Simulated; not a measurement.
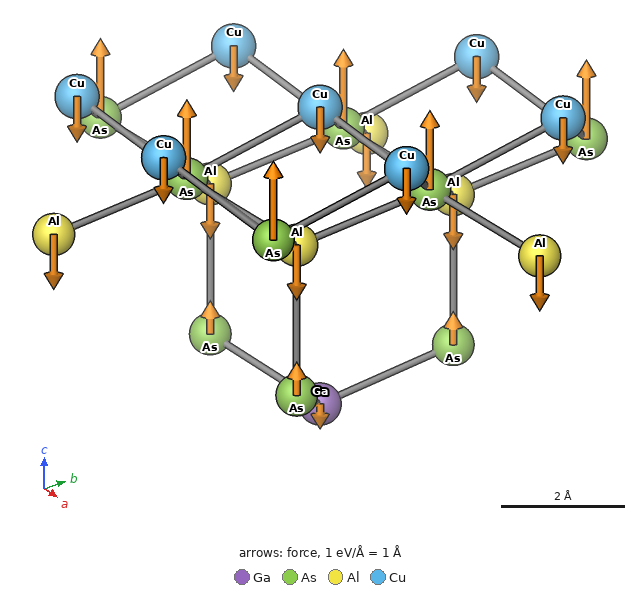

Starting geometry of a slab of composition Al2Ga2CuAs4 (cut from the R3m phase) with the computed forces as orange arrows. The picture is a ball-and-stick view of the atoms within 5.8 Å of the atom that moves most (axes of the 2 × 2 repeat of the cell, outlined in the plane, without the vacuum), seen slightly off an axis.

Case: Cu put at a hollow As-Al site. The slab is the (0 0 1) face of AlGaAs2 with Cu on it. 4 atoms are held fixed.

All numbers below come from DFT PBEsol, scalar-relativistic, plane waves, PAW. (plane-wave cutoff 420 eV; k-point mesh 9 × 9 × 1; occupations gaussian; smearing width 0.05 eV; collinear spin; dipole correction; atoms relaxed in a fixed cell; force threshold 0.03 eV/Å; at most 70 steps)

Q: Is this structure relaxed? If not, where do the atoms go?

A: It isn't relaxed: the largest force vector, on an As atom, is 1.35 eV/Å. The final displacements follow the starting forces only in part (cosine between the two patterns 0.77). The largest move is that of the Cu atom, 0.90 Å along the normal (−c). By element the largest moves are Cu 0.90 Å, As 0.63 Å, Al 0.10 Å, Ga 0.06 Å. The cell stays as it was. Some distances before and after: Al–Cu 2.871 → 2.486 Å, Al–As 2.423 → 2.731 Å, As–Cu 2.513 → 2.377 Å, Al–As 2.533 → 2.431 Å. Bond angles that change, for instance: Al–As–Cu 174.3° → 134.8°, As–Al–As 111.6° → 94.4°, Al–As–Al 111.6° → 94.4°. Over 8 accepted moves (9 points after the start) the energy falls by 0.807 eV per cell of the calculation. The largest force component left free by the constraints goes from 1.3 to 0.011 eV/Å. 1 step only repeated the SCF at the same geometry. The run took 12 min on 2 threads of Intel(R) Xeon(R) Processor @ 2.70GHz, with other jobs on the host, peak memory 1.1 GiB.

Limits of the set-up: the periodic images lie only 4.0 Å apart, so the values are limited by the cell's size.
